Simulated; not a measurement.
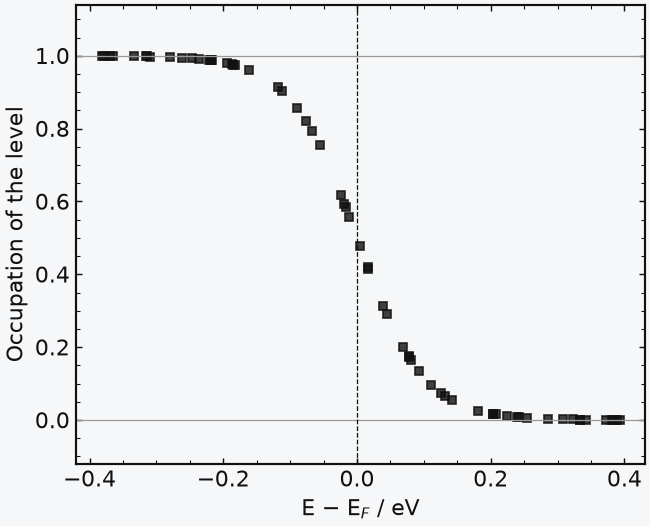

Occupations of the one-electron levels of the k mesh against their energy, from a run on LuC2, space group Immm (No. 71), 3 atoms in the cell, with the program.

Question: Name the smearing function and its width.

Answer: Fermi-Dirac smearing with a width of 0.05 eV. The occupations stay between 0 and 1 and have long exponential tails; the slope at the Fermi level is 1/(4 × width).

Run time: the run behind this (3 atoms in its input) took 8.5 s (wall time) on one thread of Arm Neoverse V2. The host was shared, so the time is rough. The program was a development build.
